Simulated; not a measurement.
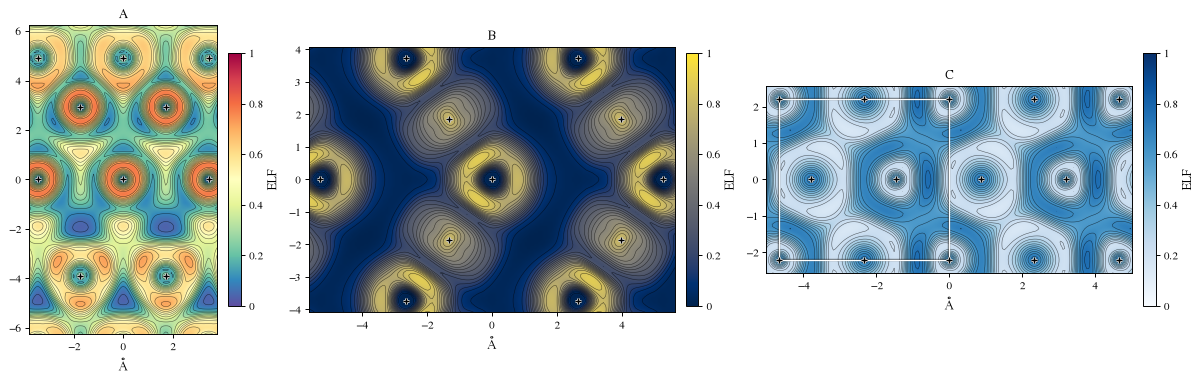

The electron localisation function of 3 systems, each on a plane through atoms (crosses mark nuclei in the plane).

Theory: DFT r2SCAN, scalar-relativistic, plane waves, PAW.

System 1: Au$_{2}$S, the (110) plane of the conventional cell. Space group Pn-3m.

System 2: NbAs, the (100) plane of the conventional cell. Space group I4₁md.

```
Nb As
1.0
     3.45752    0.00000    0.00000
     0.00000    3.45752    0.00000
     0.00000    0.00000   11.76836
Nb As
4 4
Direct
  0.50000 0.50000 0.24914
  0.00000 0.00000 0.74914
  0.50000 0.00000 0.49914
  0.00000 0.50000 0.99914
  0.00000 0.00000 0.16686
  0.50000 0.50000 0.66686
  0.00000 0.50000 0.41686
  0.50000 0.00000 0.91686
```

System 3: SiNi, the (110) plane of the conventional cell. Space group Pmmn; a structure from a database of computed crystals, not necessarily the ambient phase; computed without spin polarisation.

```
CELL_PARAMETERS angstrom
2.98103 0.00000 0.00000
0.00000 3.25579 0.00000
0.00000 0.00000 4.66768
ATOMIC_POSITIONS crystal
Si 0.00000 0.00000 0.15640
Si 0.50000 0.50000 0.84360
Ni 0.00000 0.00000 0.65678
Ni 0.50000 0.50000 0.34322
```

Question: Match each panel to its system.

Answer: Panel A is system 2, NbAs: the plane holds Nb and As. Nb–As (2.62 Å): the ELF is about 0.40 at the midpoint. Panel B is system 1, Au$_{2}$S: the plane holds S and Au. Au–S (2.29 Å): the ELF peaks at about 0.90 in the valence shell of S, 0.7 Å from its nucleus, and is about 0.40 at the midpoint. Panel C is system 3, SiNi: the plane holds Si and Ni. Si–Ni (2.34 Å): the ELF peaks at about 0.70 in the valence shell of Si, 0.9 Å from its nucleus, and is about 0.45 at the midpoint.

Wall-clock times: r2SCAN single point (4 atoms), 73 s on 2 threads; r2SCAN cell relaxation (2 runs, 4 to 6 atoms), 14 s to 7.6 min each on 4 threads. They ran on Arm Neoverse V1 or Intel Xeon Platinum 8488C (Sapphire Rapids). Launch command of the longest: `dft run input.yaml --threads 4 --pin off --max-ram 10240MiB --backend cpu --events-out ev --progress --plain --runs-dir out`. This isn't a like-for-like benchmark. The hosts were shared with other jobs. The program was a development build.
